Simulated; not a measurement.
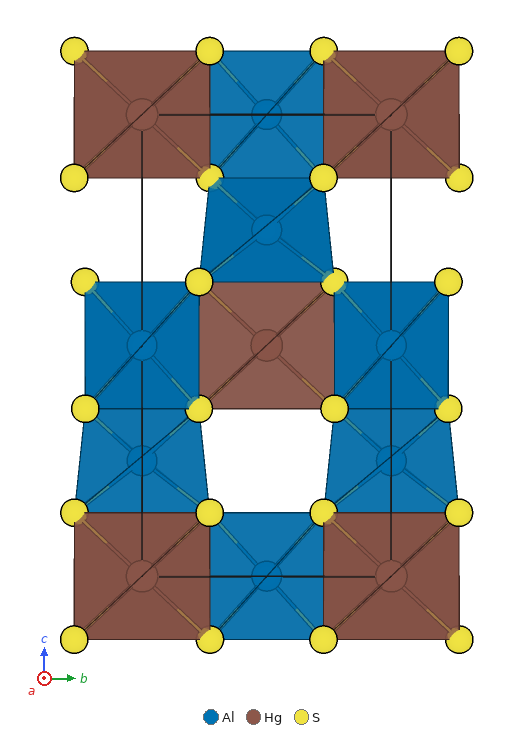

Polyhedral representation of a periodic structure, projected along the a axis. The frame is the conventional unit cell; atoms at its boundary are shown with their periodic copies. Some neighbours outside the box are added.

Cell dimensions are a = 5.51 Å, b = 5.51 Å, c = 10.20 Å, α = 90.00°, β = 90.00°, γ = 90.00°.

A stick is drawn for Al–S up to 2.85 Å, Hg–S up to 3.08 Å (cut-off distances).

The composition is Al₂HgS₄.

### Lattice type?

Body-centred tetragonal.

### What is the coordination of Al?

Four S in a distorted tetrahedral arrangement at about 2.3 Å.

### How is S coordinated?

Two Al and one Hg in a trigonal pyramidal arrangement (about 2.3 Å to Al, 2.5 Å to Hg).

### What is the topology of the bonding, in broad terms?

The bonds build a three-dimensional framework.

### State the type of polyhedra and their mode of sharing.

The polyhedra are AlS4 tetrahedra and HgS4 tetrahedra; they share corners.

The initial geometry was a structure listed in the Materials Project. Earlier steps of the study may have refined or changed the cell and positions. It went into a calculation with the program.

Time and hardware: the PBEsol phonon run behind this needed 8 min of wall time on 2 threads of AMD EPYC 7R13 (Zen 3), with a peak memory of 2.6 GiB. Launch command: `dft run input.yaml --threads 2 --pin off --max-ram 29491MiB --backend cpu --events-out ev --progress --plain --runs-dir out`. The host was shared, so the time is rough. The program was a development build.
